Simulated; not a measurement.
# Run report: SnP, geometry relaxation (part 1 of 2)

System: SnP (I4mm, 2 atoms in the cell).
Method: DFT PBE + D4, scalar-relativistic, plane waves, PAW, no spin polarisation.

The structure derives from an entry of the Crystallography Open Database. It belongs to a series of runs on one base structure; here: volume × 0.96. Figures and captions count atoms from 1; the log counts them from 0 in places.

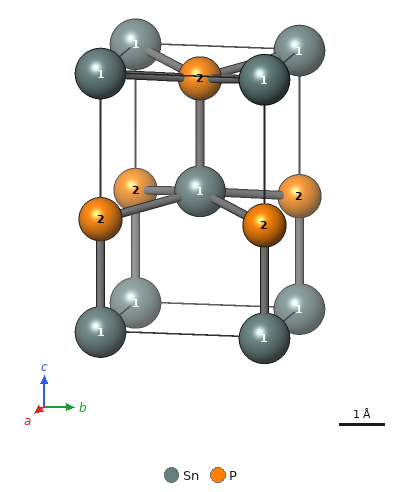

Fig. 1: The starting structure (ball-and-stick view of the cell 2 times as large as that of the calculation, set on its symmetry axes, seen slightly off an axis; atoms are numbered from 1 in the order of the input). An atom can appear more than once, as a periodic image. Near neighbours in the periodic cell (some may lie outside the picture): Sn has 5 P at 2.58 to 2.70 Å; P has 5 Sn at 2.58 to 2.70 Å.

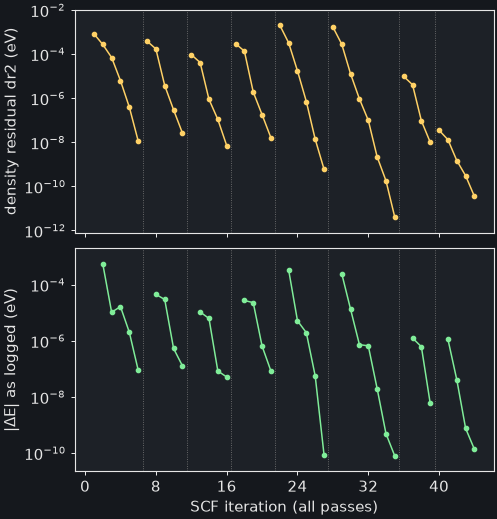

Fig. 2: Convergence of the self-consistent field: density residual dr2 and size of the energy change against the SCF iteration. The dotted lines part the SCF passes of the relaxation: geometry steps, rejected trials and re-solves on a re-selected basis. The 8 passes take 4 to 8 iterations each, 44 in all.

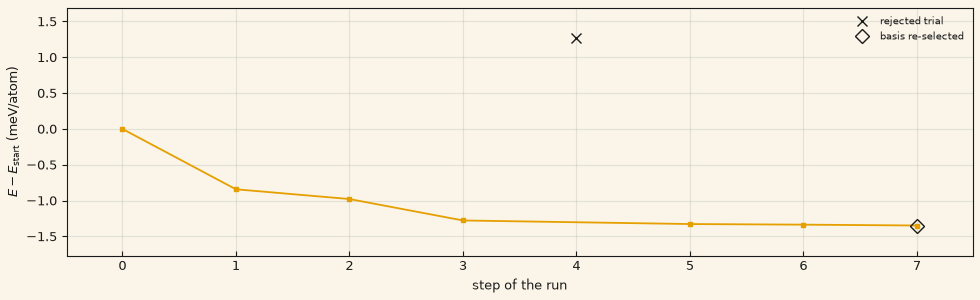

Fig. 3: Progress of the relaxation, step by step (the first geometry is step 0 here and step 1 in the log).

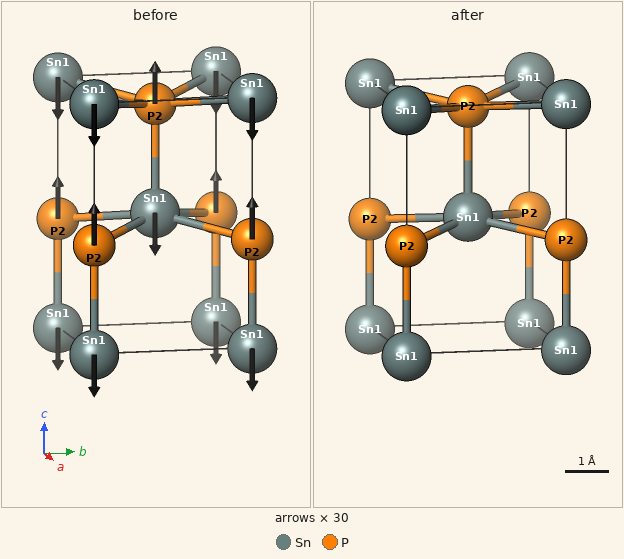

Fig. 4: Before (left) and after (right) the relaxation, at one scale (ball-and-stick view of the cell 2 times as large as that of the calculation, set on its symmetry axes, seen slightly off an axis). The black arrows give the displacements (without the part carried along by the change of the cell), magnified 30 times. Over 6 geometry steps the energy falls by 1.3 meV per atom. The largest force component goes from 0.062 to 0.0006 eV/Å. The pressure goes from 3.05 to 1.73 GPa. The line search rejected the trial step at point 4 (counted from 0) and went back. The largest moves relative to the cell, 0.034 Å, are those of Sn1 and P2. By element the largest moves are P 0.034 Å, Sn 0.034 Å. The drawn cell changes at constant volume: a = b 3.775 → 3.810 Å (+0.9 %), c 5.918 → 5.812 Å (−1.8 %). Among the contacts that change: Sn1–P2 2.584 → 2.606 Å. Among the angles that change: Sn1–P2–Sn1 164.0° → 167.3°, P2–Sn1–P2 164.0° → 167.3°. The space group stays I4mm (No. 107). A last SCF at the same geometry on a re-selected plane-wave basis shifts the energy by next to nothing (0.0 meV per atom). (Atoms are counted from 1 in the order of the input.)

These pictures come from the run below.

The input
```yaml
crystal:
  lattice:
    - [-1.8877064554, 1.8877064554, 2.9589353849]
    - [1.8877064554, -1.8877064554, 2.9589353849]
    - [1.8877064554, 1.8877064554, -2.9589353849]
  atoms:
    - { symbol: Sn, position: [-0.0043414612, -0.0043414612, 0.0] }
    - { symbol: P, position: [0.4323414612, 0.4323414612, 0.0] }
basis:
  ecutwfc: 420
  ecutrho_ratio: 4
kpoints:
  mp_grid: { grid: [8, 8, 8] }
hamiltonian:
  xc: pbe
  dispersion: d4
scf:
  occupations: { method: gaussian, width: 0.05 }
output:
  forces: true
  stress: true
  eigenvalues: true
relax:
  f_tol: 0.01
  max_steps: 40
  cell: { stress_tol: 0.1, fix: [volume] }
```

Command:
```bash
dft run input.yaml --threads 4 --pin off --max-ram 8192MiB --backend cpu --events-out ev --progress --plain --runs-dir out
```

What the program printed
```
Engine: dft, aarch64-unknown-linux-gnu
Pseudopotentials: kind: paw
Pseudopotential: Sn, paw, valence charge 14, recommended cutoff 420 eV (normal), Sn.paw
Pseudopotential: P, paw, valence charge 5, recommended cutoff 420 eV (normal), P.paw
Functional definition: PBE
  parameter kappa = 0.804
  parameter beta = 0.06672455060314922
  exchange = pbe_x(kappa = kappa, mu = beta*pi^2/3)
  correlation = pbe_c(beta = beta)
Crystal: 2 atoms, lattice volume = 42.176 Å³
Basis set: ecut = 420 eV, 813 PW (Γ), exchange–correlation on 54×54×54 points (8 copies of the dense FFT grid, shifted against one another)
Bands: 14, of which v1, the nominal top of the filled ones, is band 10 counted from 1 (9 counted from 0)
Symmetry: 8 space group operations
Space group: I4mm (ITA 107), of the structure as read, at distance tolerance 3.5e-5 Å
k-points: 59 of 512 (time reversal used)
Non-local potential: Sn, projectors of the file, l = 0: 2, l = 1: 2, l = 2: 2, l = 3: 2
Non-local potential: P, projectors of the file, l = 0: 2, l = 1: 2, l = 2: 2
PAW form: soft (Blöchl's): semilocal exchange-correlation on the pseudo side does not see the compensation charge
PAW one-centre angular grid: Sn, 590 points (default); XC on 64 Gauss nodes
PAW one-centre angular grid: P, 110 points (default); XC on 64 Gauss nodes
Initial density: superposition of atomic densities (neutral atoms: chi_scale 0, normalization atom), corrected by the library's trained network
Initial wavefunctions: pseudopotential atomic-orbital guess
Functional: x = pbe(κ = 0.804, μ = 0.2195149727645171), c = pbe(β = 0.06672455060314922)
SCF iter   1: F=—  HF=-6780.746449 eV  |F-HF|=—  |Δ(HF+E_count)|=         —  Δρ=1.71e-3  dr2=8.21e-4  ethr=1.77e-3  ⟨swp⟩=6.4  Hψ=5302  notcnv=0
preconditioner: auto → Kerker (q_TF=auto, 2.389 Å⁻¹)  [metal: Δε(μ)=0.021 eV  Ē_g=18.593 eV  σ=0.050 eV  W_gap=0.22  n_scr=14 (ndim 8)  ℏωp=24.9 eV  f_vac=0.000  D(μ)=1.19/eV (n_scr^D=10)]
SCF iter   2: F=—  HF=-6780.745898 eV  |F-HF|=—  |Δ(HF+E_count)|=   5.51e-4  Δρ=9.58e-4  dr2=2.70e-4  ethr=4.32e-6  ⟨swp⟩=2.5  Hψ=1987  notcnv=0  defer=3
SCF iter   3: F=—  HF=-6780.745909 eV  |F-HF|=—  |Δ(HF+E_count)|=   1.04e-5  Δρ=4.45e-4  dr2=6.91e-5  ethr=1.42e-6  ⟨swp⟩=2.0  Hψ=1371  notcnv=0  defer=3
SCF iter   4: F=—  HF=-6780.745925 eV  |F-HF|=—  |Δ(HF+E_count)|=   1.64e-5  Δρ=1.34e-4  dr2=6.15e-6  ethr=3.64e-7  ⟨swp⟩=2.7  Hψ=1090  notcnv=0  defer=3
SCF iter   5: F=—  HF=-6780.745923 eV  |F-HF|=—  |Δ(HF+E_count)|=   2.00e-6  Δρ=3.35e-5  dr2=3.88e-7  ethr=3.24e-8  ⟨swp⟩=2.1  Hψ=1347  notcnv=0  defer=3
SCF iter   6: F=-6780.745923 eV  HF=-6780.745923 eV  |F-HF|=8.01e-9  |Δ(HF+E_count)|=   8.96e-8  Δρ=5.68e-6  dr2=1.14e-8  ethr=5.26e-10  ⟨swp⟩=7.9  Hψ=4395  notcnv=0
SCF 1 converged in 6 iterations: F = -6780.745923 eV  dr2 = 1.14e-8
  greatest PAW one-centre occupation: 0.992 electrons in one spin orbital (limit 2), on the Sn atom at site 0 (counted from 0), in its partial waves of l = 2
relax step   1: F+E_penalty+E_count = -6780.74592298 eV  Δ(F+E_penalty+E_count) = +0.000e0 eV  max|allowed force component| = 6.241e-2 eV/Å  Δτ_max = 0.0000 Å  P = +3.050 GPa  Ω = 42.176 Å³  fix = [volume]  reactions: volume +3.050 GPa  (6 SCF iters, dr2 threshold 1.00e-7 eV, accepted)
Basis set: ecut = 420 eV, 821 PW (Γ), exchange–correlation on 54×54×54 points (8 copies of the dense FFT grid, shifted against one another)
Initial density: handed on by an earlier stage of this run
Initial wavefunctions: those handed on with the density
iter 1 solved again at ethr=1.89e-6 eV; its pass at ethr=3.10e-3 eV (dr2=3.59e-4 eV) is discarded
SCF iter   1: F=—  HF=-6780.747682 eV  |F-HF|=—  |Δ(HF+E_count)|=         —  Δρ=1.06e-3  dr2=3.83e-4  ethr=1.89e-6  ⟨swp⟩=2.7  Hψ=6577  notcnv=0
preconditioner: auto → Kerker (q_TF=auto, 2.389 Å⁻¹)  [metal: Δε(μ)=0.030 eV  Ē_g=18.571 eV  σ=0.050 eV  W_gap=0.32  n_scr=14 (ndim 8)  ℏωp=24.9 eV  f_vac=0.000  D(μ)=1.65/eV (n_scr^D=14)]
SCF iter   2: F=—  HF=-6780.747637 eV  |F-HF|=—  |Δ(HF+E_count)|=   4.50e-5  Δρ=6.55e-4  dr2=1.70e-4  ethr=1.89e-6  ⟨swp⟩=1.0  Hψ=826  notcnv=0
SCF iter   3: F=—  HF=-6780.747608 eV  |F-HF|=—  |Δ(HF+E_count)|=   2.95e-5  Δρ=9.06e-5  dr2=3.71e-6  ethr=8.97e-7  ⟨swp⟩=2.2  Hψ=1075  notcnv=0
SCF iter   4: F=—  HF=-6780.747608 eV  |F-HF|=—  |Δ(HF+E_count)|=   5.29e-7  Δρ=2.67e-5  dr2=2.93e-7  ethr=1.95e-8  ⟨swp⟩=2.7  Hψ=1394  notcnv=0
SCF iter   5: F=-6780.747608 eV  HF=-6780.747608 eV  |F-HF|=6.90e-9  |Δ(HF+E_count)|=   1.27e-7  Δρ=8.04e-6  dr2=2.60e-8  ethr=1.05e-9  ⟨swp⟩=6.7  Hψ=3851  notcnv=0
SCF 2 converged in 5 iterations: F = -6780.747608 eV  dr2 = 2.60e-8
relax step   2: F+E_penalty+E_count = -6780.74760831 eV  Δ(F+E_penalty+E_count) = -1.685e-3 eV  max|allowed force component| = 2.915e-2 eV/Å  Δτ_max = 0.0148 Å  P = +2.440 GPa  Ω = 42.176 Å³  energy of the carried Pulay correction = -2.114e-18 eV  fix = [volume]  reactions: volume +2.440 GPa  (5 SCF iters, dr2 threshold 2.00e-7 eV, accepted)
iter 1 solved again at ethr=4.66e-7 eV; its pass at ethr=3.10e-3 eV (dr2=8.86e-5 eV) is discarded
SCF iter   1: F=—  HF=-6780.747897 eV  |F-HF|=—  |Δ(HF+E_count)|=         —  Δρ=5.30e-4  dr2=9.34e-5  ethr=4.66e-7  ⟨swp⟩=2.9  Hψ=6094  notcnv=0
preconditioner: auto → Kerker (q_TF=auto, 2.389 Å⁻¹)  [metal: Δε(μ)=0.006 eV  Ē_g=18.568 eV  σ=0.050 eV  W_gap=0.06  n_scr=14 (ndim 8)  ℏωp=24.9 eV  f_vac=0.000  D(μ)=1.77/eV (n_scr^D=14)]
SCF iter   2: F=—  HF=-6780.747886 eV  |F-HF|=—  |Δ(HF+E_count)|=   1.06e-5  Δρ=3.26e-4  dr2=4.10e-5  ethr=4.66e-7  ⟨swp⟩=1.1  Hψ=833  notcnv=0
SCF iter   3: F=—  HF=-6780.747880 eV  |F-HF|=—  |Δ(HF+E_count)|=   6.22e-6  Δρ=4.23e-5  dr2=8.76e-7  ethr=2.16e-7  ⟨swp⟩=2.3  Hψ=1086  notcnv=0
SCF iter   4: F=—  HF=-6780.747880 eV  |F-HF|=—  |Δ(HF+E_count)|=   8.33e-8  Δρ=1.72e-5  dr2=1.08e-7  ethr=4.61e-9  ⟨swp⟩=2.7  Hψ=1425  notcnv=0
SCF iter   5: F=-6780.747880 eV  HF=-6780.747880 eV  |F-HF|=3.49e-9  |Δ(HF+E_count)|=   5.08e-8  Δρ=4.05e-6  dr2=7.06e-9  ethr=2.80e-10  ⟨swp⟩=6.2  Hψ=3574  notcnv=0
SCF 3 converged in 5 iterations: F = -6780.747880 eV  dr2 = 7.06e-9
relax step   3: F+E_penalty+E_count = -6780.74788040 eV  Δ(F+E_penalty+E_count) = -2.721e-4 eV  max|allowed force component| = 5.545e-3 eV/Å  Δτ_max = 0.0075 Å  P = +2.183 GPa  Ω = 42.176 Å³  fix = [volume]  reactions: volume +2.183 GPa  (5 SCF iters, dr2 threshold 5.31e-8 eV, accepted)
iter 1 solved again at ethr=1.36e-6 eV; its pass at ethr=3.10e-3 eV (dr2=2.59e-4 eV) is discarded
SCF iter   1: F=—  HF=-6780.748527 eV  |F-HF|=—  |Δ(HF+E_count)|=         —  Δρ=9.29e-4  dr2=2.95e-4  ethr=1.36e-6  ⟨swp⟩=3.0  Hψ=6399  notcnv=0
preconditioner: auto → Kerker (q_TF=auto, 2.389 Å⁻¹)  [metal: Δε(μ)=0.006 eV  Ē_g=18.549 eV  σ=0.050 eV  W_gap=0.06  n_scr=14 (ndim 8)  ℏωp=24.9 eV  f_vac=0.000  D(μ)=1.22/eV (n_scr^D=10)]
SCF iter   2: F=—  HF=-6780.748500 eV  |F-HF|=—  |Δ(HF+E_count)|=   2.72e-5  Δρ=5.84e-4  dr2=1.35e-4  ethr=1.36e-6  ⟨swp⟩=1.0  Hψ=826  notcnv=0
SCF iter   3: F=—  HF=-6780.748477 eV  |F-HF|=—  |Δ(HF+E_count)|=   2.28e-5  Δρ=7.71e-5  dr2=1.89e-6  ethr=7.08e-7  ⟨swp⟩=2.4  Hψ=1067  notcnv=0
SCF iter   4: F=—  HF=-6780.748478 eV  |F-HF|=—  |Δ(HF+E_count)|=   6.42e-7  Δρ=1.94e-5  dr2=1.77e-7  ethr=8.98e-10  ⟨swp⟩=7.7  Hψ=4446  notcnv=0
SCF iter   5: F=-6780.748478 eV  HF=-6780.748478 eV  |F-HF|=5.82e-9  |Δ(HF+E_count)|=   8.28e-8  Δρ=6.21e-6  dr2=1.58e-8  ethr=8.98e-10  ⟨swp⟩=5.0  Hψ=2650  notcnv=0
SCF 4 converged in 5 iterations: F = -6780.748478 eV  dr2 = 1.58e-8
relax step   4: F+E_penalty+E_count = -6780.74847803 eV  Δ(F+E_penalty+E_count) = -5.976e-4 eV  max|allowed force component| = 2.075e-2 eV/Å  Δτ_max = 0.0123 Å  P = +1.749 GPa  Ω = 42.176 Å³  energy of the carried Pulay correction = -6.341e-18 eV  fix = [volume]  reactions: volume +1.749 GPa  (5 SCF iters, dr2 threshold 1.71e-7 eV, accepted)
iter 1 solved again at ethr=1.03e-5 eV; its pass at ethr=3.10e-3 eV (dr2=1.95e-3 eV) is discarded
SCF iter   1: F=—  HF=-6780.743706 eV  |F-HF|=—  |Δ(HF+E_count)|=         —  Δρ=2.39e-3  dr2=2.03e-3  ethr=1.03e-5  ⟨swp⟩=2.0  Hψ=6795  notcnv=0
preconditioner: auto → none  [insulator: Δε(μ)=0.097 eV  Ē_g=18.516 eV  σ=0.050 eV  W_gap=0.69  n_scr=14 (ndim 8)  ℏωp=24.9 eV  f_vac=0.000  D(μ)=1.36/eV (n_scr^D=14)  ε∞_Penn≈2.8]
SCF iter   2: F=—  HF=-6780.743370 eV  |F-HF|=—  |Δ(HF+E_count)|=   3.36e-4  Δρ=1.09e-3  dr2=3.21e-4  ethr=1.03e-5  ⟨swp⟩=1.9  Hψ=1130  notcnv=0
SCF iter   3: F=—  HF=-6780.743375 eV  |F-HF|=—  |Δ(HF+E_count)|=   5.14e-6  Δρ=2.37e-4  dr2=1.71e-5  ethr=1.69e-6  ⟨swp⟩=1.9  Hψ=1073  notcnv=0
SCF iter   4: F=—  HF=-6780.743373 eV  |F-HF|=—  |Δ(HF+E_count)|=   1.93e-6  Δρ=4.88e-5  dr2=6.99e-7  ethr=9.00e-8  ⟨swp⟩=2.0  Hψ=1370  notcnv=0
iter 5 did not close the SCF: its close was put off for the readings that it lacked (scf_convergence_deferred on its scf_iter line)
SCF iter   5: F=-6780.743373 eV  HF=-6780.743373 eV  |F-HF|=3.60e-9  |Δ(HF+E_count)|=   5.58e-8  Δρ=6.65e-6  dr2=1.37e-8  ethr=3.68e-9  ⟨swp⟩=2.1  Hψ=1377  notcnv=0
SCF iter   6: F=-6780.743373 eV  HF=-6780.743373 eV  |F-HF|=4.16e-10  |Δ(HF+E_count)|=  8.55e-11  Δρ=1.82e-6  dr2=5.97e-10  ethr=7.23e-11  ⟨swp⟩=3.8  Hψ=3751  notcnv=0
SCF 5 converged in 6 iterations: F = -6780.743373 eV  dr2 = 5.97e-10
```

Timing: the run behind this (2 atoms in its input) needed 7.5 s of wall time on 4 threads of Arm Neoverse V2, with a peak memory of 0.38 GiB. The host was shared, so the time is rough. The program was a development build.
